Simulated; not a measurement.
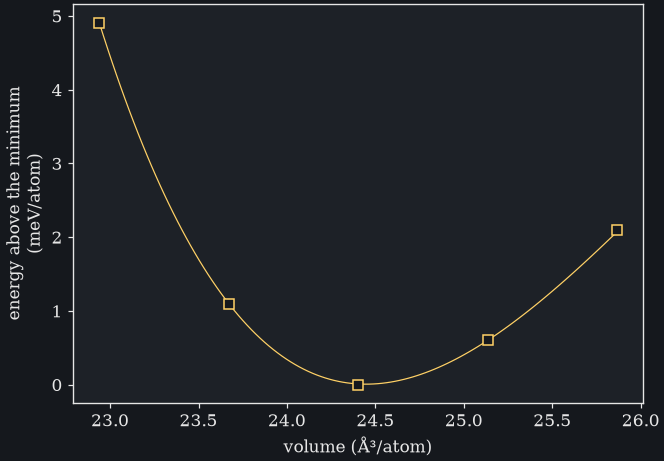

The plot gives the computed energy above the minimum against volume for SnS₂, space group P-3m1 (No. 164).

Starting cell:
```yaml
crystal:
  lattice:
    - [3.67330, 0.00000, 0.00000]
    - [-1.83665, 3.18118, 0.00000]
    - [0.00000, 0.00000, 6.26474]
  atoms:
    - { symbol: Sn, position: [0.00000, 0.00000, 0.00000] }
    - { symbol: S, position: [0.33333, 0.66667, 0.23337] }
    - { symbol: S, position: [0.66667, 0.33333, 0.76663] }
```

Calculation: third-order Birch-Murnaghan fit to density functional energies at scaled volumes of the given relaxed cell, shape and atoms relaxed at each volume (as far as symmetry leaves them free); energies count from the fitted minimum; plane waves with PAW datasets, Γ-centred k mesh. Level: r2SCAN, no spin polarisation.

- wave cutoff: 500 eV
- k mesh: 12×12×6
- occupations: Gaussian
- smearing width: 0.02 eV

From this curve and the settings, what does the calculation give for the pressure and gap on the k mesh at the same points?

The pressure falls from 1.14 GPa at volume 22.938 Å³/atom to −0.39 GPa at 25.866 Å³/atom, and changes sign near 24.43 Å³/atom. The gap on the k mesh stays open and runs from 1.769 eV at volume 22.938 Å³/atom to 1.919 eV at 25.866 Å³/atom.

```
volume (Å³/atom)  pressure (GPa)  gap on the k mesh (eV)
          22.938            1.14                   1.769
          23.670            0.40                   1.863
          24.402            0.01                   1.903
          25.134           -0.25                   1.912
          25.866           -0.39                   1.919
```

Note: pressure derivative unusual.

Wall-clock times with 3 atoms in the input, where recorded: r2SCAN cell relaxation, 33 s; r2SCAN fixed-volume relaxation (4 runs), 61 to 99 s each. They ran on one thread of Arm Neoverse V1. Launch command: `dft run input.yaml --threads 1 --pin off --max-ram 2560MiB --backend cpu --events-out ev --progress --plain --runs-dir out`. The times give a sense of scale, and aren't a controlled comparison. The hosts were shared, and the program was a development build.
